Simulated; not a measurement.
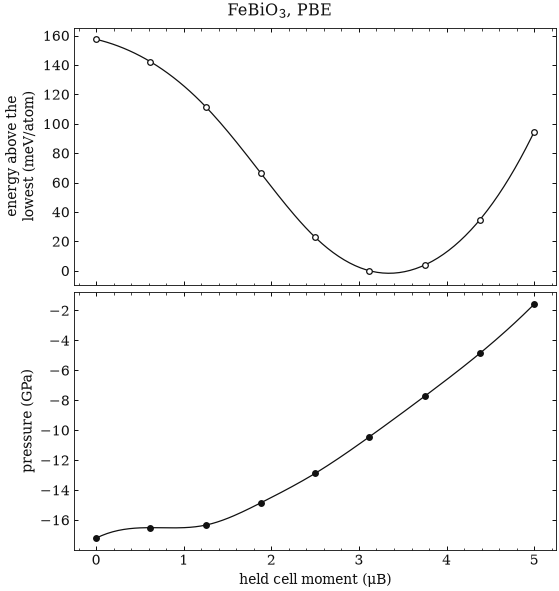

Computed with an electronic-structure code: fixed-spin-moment curve at fixed atoms: the total collinear moment of the cell is held, energies count from the lowest point of the curve, pressure is positive in compression; plane-wave DFT of a periodic cell. Level: PBE, collinear spin.

cell charge 0 e; exact exchange fraction 0; potentials PAW default; wave cutoff 420 eV; k mesh 12x12x12; occupation rule Gaussian; occupation width 0.1 eV.

Cell as given: a = 3.952 Å, b = 3.952 Å, c = 3.952 Å, α = 89.60°, β = 89.60°, γ = 89.60°; 5 atoms.

Caption: Energy above the lowest and pressure against held cell moment for FeBiO₃, space group R-3m (No. 166).

The energy above the lowest is 157 meV/atom at held cell moment 0.00 μB and 95 meV/atom at 5.00 μB; the lowest computed point is at held cell moment 3.12 μB (0 meV/atom). The pressure rises from −17.2 GPa at held cell moment 0.00 μB to −1.6 GPa at 5.00 μB.

Keep in mind: one run started without moments.

One of the inputs:
```
crystal:
  lattice:
    - [2.7847129561, 1.6077547748, 2.2975620489]
    - [-2.7847129561, 1.6077547748, 2.2975620489]
    - [0.0, -3.2155095497, 2.2975620489]
  atoms:
    - { symbol: Fe, position: [0.5, 0.5, 0.5] }
    - { symbol: Bi, position: [0.0, 0.0, 0.0] }
    - { symbol: O, position: [0.0, 0.5, 0.5] }
    - { symbol: O, position: [0.5, 0.0, 0.5] }
    - { symbol: O, position: [0.5, 0.5, 0.0] }
basis:
  ecutwfc: 420
kpoints:
  mp_grid: { grid: [12, 12, 12] }
hamiltonian:
  xc: pbe
scf:
  occupations: { method: gaussian, width: 0.1 }
  lower_state_search: "off"
output:
  forces: true
  stress: true
  eigenvalues: true
magnetization:
  spin_polarized: true
  initial_magnetization: 2.5
  spin_locking: { lock_magnetization: hard }
```

Launched with:
```bash
dft run input.yaml --threads 1 --pin off --max-ram 2560MiB --backend cpu --events-out ev --progress --plain --runs-dir out
```

Run times: 9 timed runs behind this (PBE single point; inputs of 5 atoms) took 43 s to 2.4 min of wall time each (median 1.8 min), on one thread of Arm Neoverse V1. The hosts were shared, and the program was a development build.
